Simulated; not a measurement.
**Geometry relaxation of ZrO$_{2}$ (part 1 of 2)**

- system: ZrO$_{2}$ (Fm-3m, 3 atoms in the cell)
- method: DFT PBE, scalar-relativistic, plane waves, PAW, no spin polarisation

The structure derives from an entry of the Crystallography Open Database. It belongs to a series of runs on one base structure; here: relaxed at 22 GPa. Figures and captions count atoms from 1; the log counts them from 0 in places.

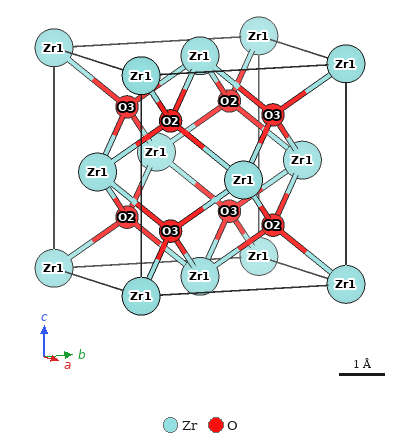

Figure 1. The starting structure (ball-and-stick view of the cell 4 times as large as that of the calculation, set on its symmetry axes, seen slightly off an axis; atoms are numbered from 1 in the order of the input). Near neighbours in the crystal (not all of them lie inside the picture): Zr has 8 O at 2.18 Å; O has 4 Zr at 2.18 Å.

Results in brief

| quantity | value |
| --- | --- |
| outcome | converged |
| space group (tolerance 0.01 Å) | Fm-3m (225) |
| electrons treated | 24 |
| free energy | −5323.6577 eV |
| Fermi energy | 13.218 eV |
| gap on the k-point mesh | 3.53 eV |
| pressure | 22.00 GPa |
| final volume | 30.94 Å³ |
| largest force (length of the vector) at the end | under 0.001 eV/Å |
| final cell | a = 3.524 Å, b = 3.524 Å, c = 3.524 Å, α = 60.00°, β = 60.00°, γ = 60.00° |
| hardware | 1 thread of Intel Xeon (Granite Rapids), 32 GiB of memory available, shared host |
| wall time | 4.1 s |
| peak memory | 0.33 GiB |

Notes

The cell was relaxed to the target pressure of the input; what is minimised is then the enthalpy E + pV.

The input
```yaml
crystal:
  lattice:
    - [0.0, 2.5219187124, 2.5219187124]
    - [2.5219187124, 0.0, 2.5219187124]
    - [2.5219187124, 2.5219187124, 0.0]
  atoms:
    - { symbol: Zr, position: [0.0, 0.0, 0.0] }
    - { symbol: O, position: [0.25, 0.25, 0.25] }
    - { symbol: O, position: [0.75, 0.75, 0.75] }
basis:
  ecutwfc: 420
kpoints:
  mp_grid: { grid: [8, 8, 8] }
hamiltonian:
  xc: pbe
scf:
  occupations: { method: fixed }
output:
  forces: true
  stress: true
  eigenvalues: true
relax:
  adjacent_minimum: "off"
  f_tol: 0.001
  max_steps: 60
  cell: { stress_tol: 0.02, p_target: 22.0 }
```

Run as:
```bash
dft run input.yaml --threads 1 --pin off --max-ram 3072MiB --backend cpu --events-out ev --progress --plain --runs-dir out
```

The program's output
```
Engine: dft, x86_64-unknown-linux-gnu
Pseudopotentials: kind: paw
Pseudopotential: Zr, paw, valence charge 12, recommended cutoff 420 eV (normal), Zr.paw
Pseudopotential: O, paw, valence charge 6, recommended cutoff 420 eV (normal), O.paw
Functional definition: PBE
  parameter kappa = 0.804
  parameter beta = 0.06672455060314922
  exchange = pbe_x(kappa = kappa, mu = beta*pi^2/3)
  correlation = pbe_c(beta = beta)
Crystal: 3 atoms, lattice volume = 32.079 Å³
Basis set: ecut = 420 eV, 609 PW (Γ), exchange–correlation on 48×48×48 points (8 copies of the dense FFT grid, shifted against one another)
Bands: 16, of which v1, the nominal top of the filled ones, is band 12 counted from 1 (11 counted from 0)
Symmetry: 48 space group operations
Space group: Fm-3m (ITA 225), of the structure as read, at distance tolerance 3.2e-5 Å
k-points: 29 of 512
Non-local potential: Zr, projectors of the file, l = 0: 3, l = 1: 2, l = 2: 2, l = 3: 2
Non-local potential: O, projectors of the file, l = 0: 2, l = 1: 2, l = 2: 1
PAW form: soft (Blöchl's): semilocal exchange-correlation on the pseudo side does not see the compensation charge
PAW one-centre angular grid: Zr, 590 points (default); XC on 64 Gauss nodes
PAW one-centre angular grid: O, 110 points (default); XC on 64 Gauss nodes
Initial density: superposition of atomic densities (neutral atoms: chi_scale 0, normalization atom), corrected by the library's trained network
Initial wavefunctions: pseudopotential atomic-orbital guess
Functional: x = pbe(κ = 0.804, μ = 0.2195149727645171), c = pbe(β = 0.06672455060314922)
SCF iter   1: F=—  HF=-5323.774661 eV  |F-HF|=—  |Δ(HF+E_count)|=         —  Δρ=2.22e-3  dr2=9.67e-4  ethr=1.77e-3  ⟨swp⟩=4.0  Hψ=2030  notcnv=0  defer=58
preconditioner: auto → none  [insulator: Δε(μ)=3.467 eV  Ē_g=17.467 eV  n_scr=14 (ndim 8)  ℏωp=30.8 eV  f_vac=0.020  ε∞_Penn≈4.1]
SCF iter   2: F=—  HF=-5323.774171 eV  |F-HF|=—  |Δ(HF+E_count)|=   4.91e-4  Δρ=1.42e-3  dr2=4.58e-4  ethr=4.03e-6  ⟨swp⟩=2.0  Hψ=1101  notcnv=0  defer=58
SCF iter   3: F=—  HF=-5323.774101 eV  |F-HF|=—  |Δ(HF+E_count)|=   6.95e-5  Δρ=6.06e-4  dr2=1.86e-5  ethr=1.91e-6  ⟨swp⟩=2.0  Hψ=697  notcnv=0  defer=58
SCF iter   4: F=—  HF=-5323.774073 eV  |F-HF|=—  |Δ(HF+E_count)|=   2.88e-5  Δρ=1.54e-4  dr2=1.40e-6  ethr=7.76e-8  ⟨swp⟩=2.0  Hψ=800  notcnv=0  defer=25
iter 5 did not close the SCF: its close was put off for the readings that it lacked (scf_convergence_deferred on its scf_iter line)
SCF iter   5: F=-5323.774079 eV  HF=-5323.774079 eV  |F-HF|=3.04e-8  |Δ(HF+E_count)|=   6.10e-6  Δρ=1.36e-5  dr2=1.30e-8  ethr=5.84e-9  ⟨swp⟩=2.0  Hψ=811  notcnv=0  defer=43
SCF iter   6: F=-5323.774079 eV  HF=-5323.774079 eV  |F-HF|=2.45e-10  |Δ(HF+E_count)|=   3.55e-8  Δρ=1.78e-6  dr2=3.59e-10  ethr=5.40e-11  ⟨swp⟩=4.6  Hψ=2228  notcnv=0
SCF 1 converged in 6 iterations: F = -5323.774079 eV  dr2 = 3.59e-10
  greatest PAW one-centre occupation: 0.995 electrons in one spin orbital (limit 2), on the Zr atom at site 0 (counted from 0), in its partial waves of l = 0
relax step   1: F+E_penalty+E_count = -5323.77407880 eV  Δ(F+E_penalty+E_count) = +0.000e0 eV  max|allowed force component| = 1.927e-18 eV/Å  Δτ_max = 0.0000 Å  P = +10.997 GPa  Ω = 32.079 Å³  (6 SCF iters, dr2 threshold 1.00e-7 eV, accepted)
Crystal: 3 atoms, lattice volume = 30.585 Å³
Initial density: handed on by an earlier stage of this run
Initial wavefunctions: those handed on with the density
iter 1 solved again at ethr=7.04e-5 eV; its pass at ethr=3.10e-3 eV (dr2=1.69e-2 eV) is discarded
SCF iter   1: F=—  HF=-5323.615273 eV  |F-HF|=—  |Δ(HF+E_count)|=         —  Δρ=8.56e-3  dr2=1.79e-2  ethr=7.04e-5  ⟨swp⟩=1.0  Hψ=2490  notcnv=0  defer=5
preconditioner: auto → none  [insulator: Δε(μ)=3.640 eV  Ē_g=17.843 eV  n_scr=14 (ndim 8)  ℏωp=31.5 eV  f_vac=0.013  ε∞_Penn≈4.1]
SCF iter   2: F=—  HF=-5323.611972 eV  |F-HF|=—  |Δ(HF+E_count)|=   3.30e-3  Δρ=4.63e-3  dr2=5.69e-3  ethr=7.04e-5  ⟨swp⟩=2.1  Hψ=752  notcnv=0  defer=58
SCF iter   3: F=—  HF=-5323.610583 eV  |F-HF|=—  |Δ(HF+E_count)|=   1.39e-3  Δρ=1.18e-3  dr2=4.08e-4  ethr=2.37e-5  ⟨swp⟩=2.3  Hψ=719  notcnv=0  defer=58
SCF iter   4: F=—  HF=-5323.610598 eV  |F-HF|=—  |Δ(HF+E_count)|=   1.54e-5  Δρ=3.50e-4  dr2=2.76e-5  ethr=1.70e-6  ⟨swp⟩=2.1  Hψ=674  notcnv=0  defer=58
SCF iter   5: F=—  HF=-5323.610553 eV  |F-HF|=—  |Δ(HF+E_count)|=   4.49e-5  Δρ=3.33e-5  dr2=2.32e-7  ethr=1.25e-9  ⟨swp⟩=6.4  Hψ=2970  notcnv=0
SCF iter   6: F=-5323.610553 eV  HF=-5323.610553 eV  |F-HF|=3.53e-9  |Δ(HF+E_count)|=   2.99e-7  Δρ=2.58e-6  dr2=1.27e-9  ethr=9.65e-10  ⟨swp⟩=2.9  Hψ=1955  notcnv=0
SCF 2 converged in 6 iterations: F = -5323.610553 eV  dr2 = 1.27e-9
relax step   2: F+E_penalty+E_count = -5323.61055327 eV  Δ(F+E_penalty+E_count) = +1.635e-1 eV  max|allowed force component| = 5.397e-18 eV/Å  Δτ_max = 0.0000 Å  P = +26.106 GPa  Ω = 30.585 Å³  energy of the carried Pulay correction = +6.891e-3 eV  (6 SCF iters, dr2 threshold 3.00e-7 eV, accepted)
Crystal: 3 atoms, lattice volume = 30.977 Å³
iter 1 solved again at ethr=7.24e-6 eV; its pass at ethr=3.10e-3 eV (dr2=1.74e-3 eV) is discarded
SCF iter   1: F=—  HF=-5323.667722 eV  |F-HF|=—  |Δ(HF+E_count)|=         —  Δρ=2.36e-3  dr2=1.38e-3  ethr=7.24e-6  ⟨swp⟩=1.9  Hψ=2140  notcnv=0  defer=58
preconditioner: auto → none  [insulator: Δε(μ)=3.508 eV  Ē_g=17.712 eV  n_scr=14 (ndim 8)  ℏωp=31.3 eV  f_vac=0.020  ε∞_Penn≈4.1]
SCF iter   2: F=—  HF=-5323.667473 eV  |F-HF|=—  |Δ(HF+E_count)|=   2.49e-4  Δρ=1.28e-3  dr2=4.44e-4  ethr=5.76e-6  ⟨swp⟩=2.0  Hψ=749  notcnv=0  defer=58
SCF iter   3: F=—  HF=-5323.667365 eV  |F-HF|=—  |Δ(HF+E_count)|=   1.08e-4  Δρ=3.29e-4  dr2=3.26e-5  ethr=1.85e-6  ⟨swp⟩=2.0  Hψ=704  notcnv=0  defer=55
SCF iter   4: F=—  HF=-5323.667293 eV  |F-HF|=—  |Δ(HF+E_count)|=   7.17e-5  Δρ=9.64e-5  dr2=2.13e-6  ethr=1.36e-7  ⟨swp⟩=2.0  Hψ=648  notcnv=0  defer=2
SCF iter   5: F=-5323.667294 eV  HF=-5323.667294 eV  |F-HF|=2.26e-8  |Δ(HF+E_count)|=   1.29e-6  Δρ=1.03e-5  dr2=2.35e-8  ethr=1.25e-9  ⟨swp⟩=6.4  Hψ=2493  notcnv=0
SCF 3 converged in 5 iterations: F = -5323.667294 eV  dr2 = 2.35e-8
relax step   3: F+E_penalty+E_count = -5323.66729438 eV  Δ(F+E_penalty+E_count) = -5.674e-2 eV  max|allowed force component| = 6.746e-18 eV/Å  Δτ_max = 0.0000 Å  P = +21.807 GPa  Ω = 30.977 Å³  energy of the carried Pulay correction = +5.051e-3 eV  (5 SCF iters, dr2 threshold 3.00e-7 eV, accepted)
Crystal: 3 atoms, lattice volume = 30.959 Å³
iter 1 solved again at ethr=1.46e-8 eV; its pass at ethr=3.10e-3 eV (dr2=3.51e-6 eV) is discarded
SCF iter   1: F=—  HF=-5323.665019 eV  |F-HF|=—  |Δ(HF+E_count)|=         —  Δρ=1.09e-4  dr2=2.79e-6  ethr=1.46e-8  ⟨swp⟩=2.0  Hψ=2107  notcnv=0
preconditioner: auto → none  [insulator: Δε(μ)=3.532 eV  Ē_g=17.724 eV  n_scr=14 (ndim 8)  ℏωp=31.3 eV  f_vac=0.020  ε∞_Penn≈4.1]
SCF iter   2: F=—  HF=-5323.664946 eV  |F-HF|=—  |Δ(HF+E_count)|=   7.29e-5  Δρ=6.13e-5  dr2=1.07e-6  ethr=1.16e-8  ⟨swp⟩=2.0  Hψ=696  notcnv=0
SCF iter   3: F=-5323.664945 eV  HF=-5323.664945 eV  |F-HF|=1.71e-8  |Δ(HF+E_count)|=   2.74e-7  Δρ=1.23e-5  dr2=4.18e-8  ethr=3.87e-10  ⟨swp⟩=4.4  Hψ=2510  notcnv=0
SCF 4 converged in 3 iterations: F = -5323.664945 eV  dr2 = 4.18e-8
relax step   4: F+E_penalty+E_count = -5323.66494534 eV  Δ(F+E_penalty+E_count) = +2.349e-3 eV  max|allowed force component| = 2.891e-18 eV/Å  Δτ_max = 0.0000 Å  P = +21.996 GPa  Ω = 30.959 Å³  energy of the carried Pulay correction = +5.134e-3 eV  (3 SCF iters, dr2 threshold 9.28e-8 eV, accepted)
Initial wavefunctions: pseudopotential atomic-orbital guess (no wavefunctions were taken with the density)
iter 1 solved again at ethr=4.76e-8 eV; its pass at ethr=3.10e-3 eV (dr2=1.14e-5 eV) is discarded
SCF iter   1: F=—  HF=-5323.660841 eV  |F-HF|=—  |Δ(HF+E_count)|=         —  Δρ=2.81e-4  dr2=3.37e-6  ethr=4.76e-8  ⟨swp⟩=2.9  Hψ=3252  notcnv=0  defer=58
preconditioner: auto → none  [insulator: Δε(μ)=3.531 eV  Ē_g=17.723 eV  n_scr=14 (ndim 8)  ℏωp=31.3 eV  f_vac=0.020  ε∞_Penn≈4.1]
SCF iter   2: F=—  HF=-5323.660771 eV  |F-HF|=—  |Δ(HF+E_count)|=   6.98e-5  Δρ=1.35e-4  dr2=1.34e-6  ethr=1.41e-8  ⟨swp⟩=2.0  Hψ=696  notcnv=0  defer=57
SCF iter   3: F=—  HF=-5323.660772 eV  |F-HF|=—  |Δ(HF+E_count)|=   8.09e-7  Δρ=6.79e-5  dr2=4.52e-7  ethr=5.56e-9  ⟨swp⟩=2.0  Hψ=646  notcnv=0  defer=9
SCF iter   4: F=—  HF=-5323.660772 eV  |F-HF|=—  |Δ(HF+E_count)|=   1.87e-7  Δρ=6.96e-6  dr2=4.37e-9  ethr=1.88e-9  ⟨swp⟩=2.0  Hψ=694  notcnv=0  defer=9
SCF iter   5: F=—  HF=-5323.660772 eV  |F-HF|=—  |Δ(HF+E_count)|=   4.02e-9  Δρ=1.26e-6  dr2=1.46e-10  ethr=1.82e-11  ⟨swp⟩=2.3  Hψ=717  notcnv=0  defer=9
SCF iter   6: F=—  HF=-5323.660772 eV  |F-HF|=—  |Δ(HF+E_count)|=  1.99e-10  Δρ=2.35e-7  dr2=7.64e-12  ethr=1.00e-12  ⟨swp⟩=3.0  Hψ=892  notcnv=0  defer=9
SCF iter   7: F=-5323.660772 eV  HF=-5323.660772 eV  |F-HF|=9.09e-13  |Δ(HF+E_count)|=  1.82e-12  Δρ=3.77e-8  dr2=1.54e-13  ethr=1.00e-12  ⟨swp⟩=7.2  Hψ=2300  notcnv=0
SCF 5 converged in 7 iterations: F = -5323.660772 eV  dr2 = 1.54e-13
relax step   5: F+E_penalty+E_count = -5323.66077238 eV  Δ(F+E_penalty+E_count) = +4.173e-3 eV  max|allowed force component| = 6.168e-18 eV/Å  Δτ_max = 0.0000 Å  P = +21.752 GPa  Ω = 30.959 Å³  stress off target by 2.48e-1 GPa  SCF on the basis re-selected at this cell (its energy is not comparable with the rows above)  (7 SCF iters)
basis re-selected at this cell: Δ(F+E_penalty+E_count) = +4.173e-3 eV, ΔP = -0.245 GPa vs the last step (what re-selecting the basis moved, of the pressure what is left beyond the Pulay correction that the steps carried, after the strain that the cell walked since its last selection, with what the two solves' SCF thresholds leave and, on support functions, any second-order correction that the steps lacked; it is no measure of the basis error at this ecutwfc). This SCF's stress stands 2.48e-1 GPa from its target on what of the cell is left free (relax.cell.stress_tol is 2.00e-2 GPa) and its largest allowed force component is 6.17e-18 eV/Å (relax.f_tol is 1.00e-3 eV/Å): not within both, so this SCF does not close the relaxation
Crystal: 3 atoms, lattice volume = 30.936 Å³
iter 1 solved again at ethr=2.57e-8 eV; its pass at ethr=3.10e-3 eV (dr2=6.18e-6 eV) is discarded
SCF iter   1: F=—  HF=-5323.657766 eV  |F-HF|=—  |Δ(HF+E_count)|=         —  Δρ=1.41e-4  dr2=4.94e-6  ethr=2.57e-8  ⟨swp⟩=1.9  Hψ=2096  notcnv=0
preconditioner: auto → none  [insulator: Δε(μ)=3.534 eV  Ē_g=17.730 eV  n_scr=14 (ndim 8)  ℏωp=31.3 eV  f_vac=0.020  ε∞_Penn≈4.1]
SCF iter   2: F=—  HF=-5323.657695 eV  |F-HF|=—  |Δ(HF+E_count)|=   7.09e-5  Δρ=7.93e-5  dr2=1.73e-6  ethr=2.06e-8  ⟨swp⟩=2.0  Hψ=696  notcnv=0
SCF iter   3: F=-5323.657695 eV  HF=-5323.657695 eV  |F-HF|=1.95e-8  |Δ(HF+E_count)|=   4.19e-7  Δρ=1.94e-5  dr2=1.10e-7  ethr=6.42e-10  ⟨swp⟩=4.6  Hψ=2533  notcnv=0
SCF 6 converged in 3 iterations: F = -5323.657695 eV  dr2 = 1.10e-7
```
